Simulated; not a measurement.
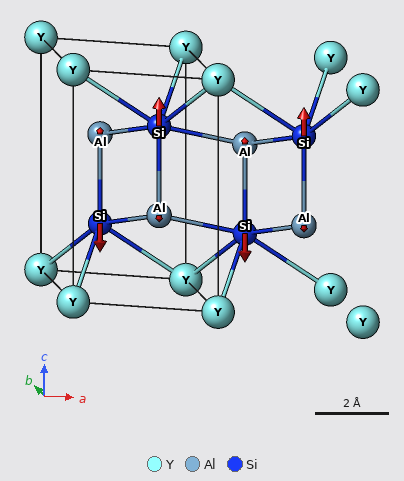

This is a relaxation of a crystal of YAl2Si2 (set up in P-3m1). The starting structure is drawn; red arrows show the displacements (the part carried along by the change of the cell is left out), magnified 50 times.

The picture is a ball-and-stick view of the cell of the calculation, repeated 2 × 1 × 1 with one cell outlined, seen slightly off an axis.

Case: relaxed again under DFT LDA, scalar-relativistic, plane waves, PAW.

The calculation used an electronic-structure code, DFT LDA, scalar-relativistic, plane waves, PAW. (plane-wave cutoff 420 eV; k-point mesh 12 × 12 × 6; occupations gaussian; smearing width 0.1 eV; no spin polarisation; cell and atoms relaxed; force threshold 0.005 eV/Å; at most 50 steps)

Q: Describe the change and its energy.

A: The energy falls by 63.2 meV per cell of the calculation in 4 accepted moves (5 points after the start). Largest force component: 0.031 eV/Å at the start, 0.00049 eV/Å at the end. Pressure: −3.91 GPa at the start and −0.01 GPa at the end. At 1 point the geometry stayed and the basis and grid were re-selected for the new cell (energy shift of 0.8 meV per cell of the calculation at most each time). The largest moves relative to the cell, 0.017 Å, are those of Si atoms. By element the largest moves are Si 0.017 Å, Al 0.004 Å. Y stays in place. Cell: a = b 4.205 → 4.140 Å (−1.6 %), c 6.578 → 6.457 Å (−1.8 %). Volume −4.9 %. Among the contacts that change: Si–Y 2.969 → 2.910 Å, Al–Si 2.508 → 2.472 Å, Al–Si 2.533 → 2.507 Å. The space group stays P-3m1 (No. 164).

The LDA cell relaxation behind this (5 atoms in its input) took 2.2 min of wall time on one thread of Intel Xeon at 2.5 GHz (Skylake/Cascade Lake), with a peak memory of 0.49 GiB. Launch command: `dft run input.yaml --threads 1 --pin off --max-ram 2560MiB --backend cpu --events-out ev --progress --plain --runs-dir out`. The host was shared with other jobs. The program was a development build.
